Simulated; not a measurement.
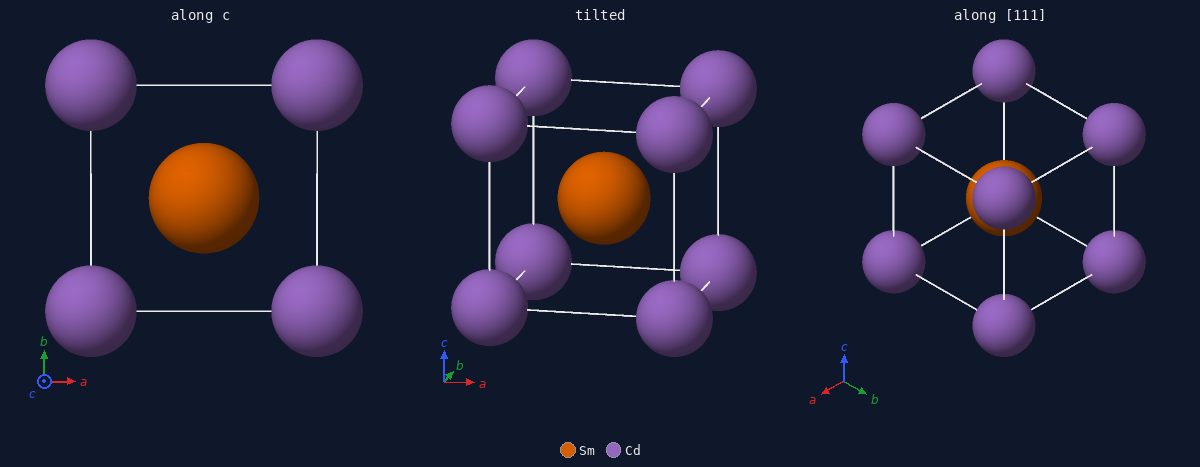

Spheres-only representation of a periodic structure, projected along the c axis, slightly off an axis and along [111]. The conventional unit cell is outlined; an atom on or near a face, edge or corner is repeated at each equivalent position.

The lattice constants are a = 3.862 Å, b = 3.862 Å, c = 3.862 Å, α = 90.00°, β = 90.00°, γ = 90.00°.

> What composition does the cell have?

SmCd. The cell holds 1 Sm, 1 Cd, counting shared atoms by their share.

> Which of the 230 space groups is it?

Pm-3m (No. 221), with Sm on 1b and Cd on 1a.

> What structure family is shown?

Caesium chloride (CsCl, B2) type.

Origin of the cell: a structure listed in the Materials Project. The cell was then strained or its atoms displaced on purpose. It was run through an electronic-structure code as a DFT input.

Time and hardware: the run behind this (2 atoms in its input) took 68 s of wall time on one thread (processor not recorded). The program was a development build.
